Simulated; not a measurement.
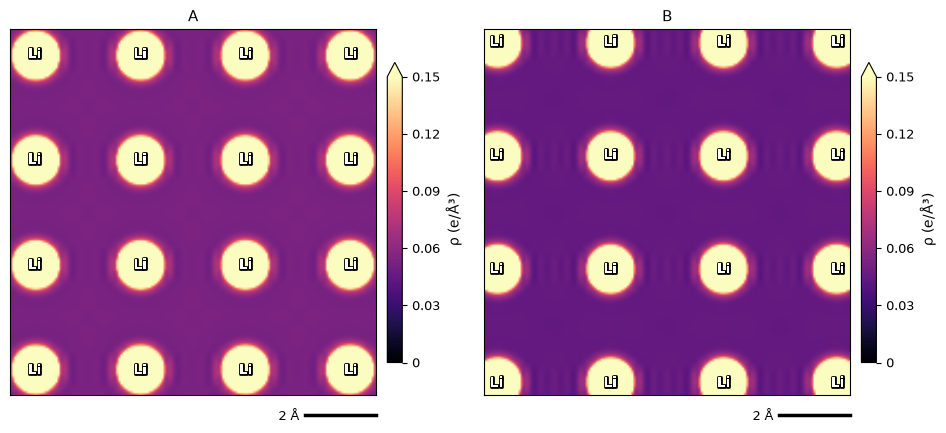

Li. The valence pseudo-density of two cells that differ in size and shape, on the (110) plane of each (indices in the axes of the calculation cell), at one length scale and on one colour scale; one has 20.2 and the other 23.6 Å³ an atom.

Space group I4/mmm; computed without spin polarisation.

These are results of DFT PBEsol, scalar-relativistic, plane waves, PAW, not measurements.

In a PAW calculation such maps are meaningful between the atoms, not at the nuclei.

The larger cell:

```yaml
crystal:
  lattice:
    - [0.00000, 2.25705, 2.31210]
    - [2.25705, 0.00000, 2.31210]
    - [2.25705, 2.25705, 0.00000]
  atoms:
    - { symbol: Li, position: [0.00000, 0.00000, 0.00000] }
```

The smaller cell: a = 3.118 Å, b = 3.118 Å, c = 2.958 Å, α = 61.68°, β = 61.68°, γ = 56.64°.

Q: Which panel shows the smaller cell, and what does the compression change?

A: Panel A is the smaller cell, by 14 % in volume. From the larger cell to the smaller, the shortest Li–Li contact goes from 3.19 to 2.96 Å, and the density at its midpoint from 0.05 to 0.05 e/Å³, the ELF there from 0.55 to 0.50; the pressure goes from −1.6 to 0.0 GPa.

Cost: of two timed runs behind this (PBEsol single point), the shorter took 4.8 s of wall time and the longer 5 s, on one thread of Arm Neoverse V1. Launch command: `dft run input.yaml --threads 1 --pin off --max-ram 2560MiB --backend cpu --events-out ev --progress --plain --runs-dir out`. The hosts were shared, and the program was a development build.
